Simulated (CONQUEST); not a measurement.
## Energy of TiAl along an even scaling of the cell

System: TiAl (2 atoms in the cell).
Method: Kohn-Sham DFT of a periodic cell, PBE, PseudoDojo NC PBE, no spin polarisation (CONQUEST 1.3).

The 7 runs differ only in the geometry, by an even scaling of the cell at fixed fractional positions. The structure derives from a Materials Project entry.

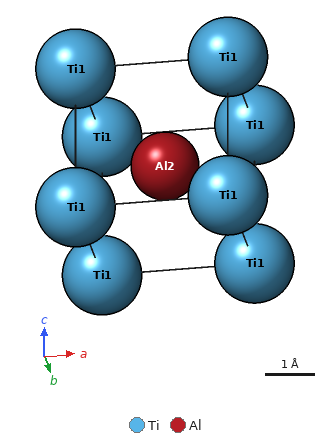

Figure 1. The structure of run 4 (spheres-only view of the cell of the calculation, seen at an oblique angle; atoms are numbered from 1 in the order of the input).

**Input of run 4**
```
IO.Title TiAl
IO.Coordinates coords.dat
IO.FractionalAtomicCoords T
IO.Iprint 2
IO.Iprint_init 1
General.NumberOfSpecies 2
General.PseudopotentialType hamann
AtomMove.TypeOfRun static
AtomMove.FullStress T
Grid.PointsAlongX 36
Grid.PointsAlongY 36
Grid.PointsAlongZ 36
DM.SolutionMethod diagon
Diag.MPMesh T
Diag.GammaCentred T
Diag.MPMeshX 8
Diag.MPMeshY 8
Diag.MPMeshZ 8
Diag.kT 0.00183747
minE.SCTolerance 1e-6
SC.MaxIters 100
IO.AtomChargeOutput T
%block ChemicalSpeciesLabel
1 47.880 Ti
2 26.980 Al
%endblock
```

Command:
```bash
Conquest
```

Lattice vectors (Å) and fractional positions of run 4:
```
   3.179064    0.000000    0.000000
   0.000000    3.179064    0.000000
   0.000000    0.000000    3.179064
Ti  0.000000  0.000000  0.000000
Al  0.500000  0.500000  0.500000
```

Run 2 has the same physical settings and fractional positions; its lattice vectors (Å) are:
```
   3.136098    0.000000    0.000000
   0.000000    3.136098    0.000000
   0.000000    0.000000    3.136098
```

**Results, with one run withheld**

```tsv
run	volume per atom (Å³)	free energy per atom, from the lowest run given (meV)	pressure (GPa)
1	15.101	43.59	10.69
2	15.422	?	?
3	15.743	11.70	5.30
4	16.065	3.62	2.96
5	16.386	0.00	0.75
6	16.707	0.74	−1.34
7	17.028	5.33	−3.18
```

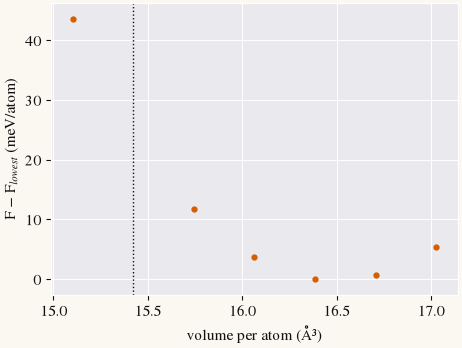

Figure 2. Free energy per atom of the runs given; the dotted line marks run 2.

Fit the runs given and predict run 2.

A cubic polynomial in V^(−2/3) (the Birch–Murnaghan form), fitted to the 6 runs given, misses them by at most 0.06 meV per atom. With x = V^(−2/3) − 0.15651 Å⁻², it reads F = 2.1872 + 2194.6 x + 5.0608e+05 x² − 9.6168e+05 x³ (meV per atom). At run 2 it gives 24.91 meV per atom, and the run itself gives 25.01. The slope of the fit gives a pressure −dF/dV of 7.91 GPa there, and the run prints 7.91 GPa. The fit has its minimum at 16.490 Å³ per atom, where V d²F/dV² gives 105 GPa: the bulk modulus at this level, since symmetry fixes the shape and the positions.

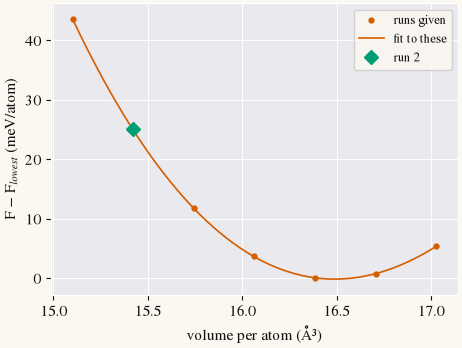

Figure 3. The fit and the withheld run.

**Some lines of the output (run 2)**
```
[...]
          DFT Total Energy                 :       -61.673763161443297 Ha
          Free Energy (E-TS)               :       -61.678291549792533 Ha
          DFT Total Energy                 :       -61.676725302615957 Ha
          Free Energy (E-TS)               :       -61.678019555955700 Ha
          DFT Total Energy                 :       -61.677242931697023 Ha
          Free Energy (E-TS)               :       -61.678012404004235 Ha
          DFT Total Energy                 :       -61.677251723876566 Ha
          Free Energy (E-TS)               :       -61.678012673407501 Ha
          DFT Total Energy                 :       -61.677252582735157 Ha
          Free Energy (E-TS)               :       -61.678012727774558 Ha
          DFT Total Energy                 :       -61.677252586174106 Ha
      | Free Energy as E-TS      =       -61.678012727774558 Ha
      |* DFT total energy        =       -61.677252586174106 Ha
    force: Average pressure:      7.91093324 GPa
```

Notes: With a small basis of atomic orbitals these values can differ much from converged plane-wave results.

Run times: 7 timed runs behind this (PBE equation of state) took 64 to 74 s of wall time each (median 72 s), on one thread of AMD EPYC 9R14 (Zen 4). The hosts were shared, so the times are rough.
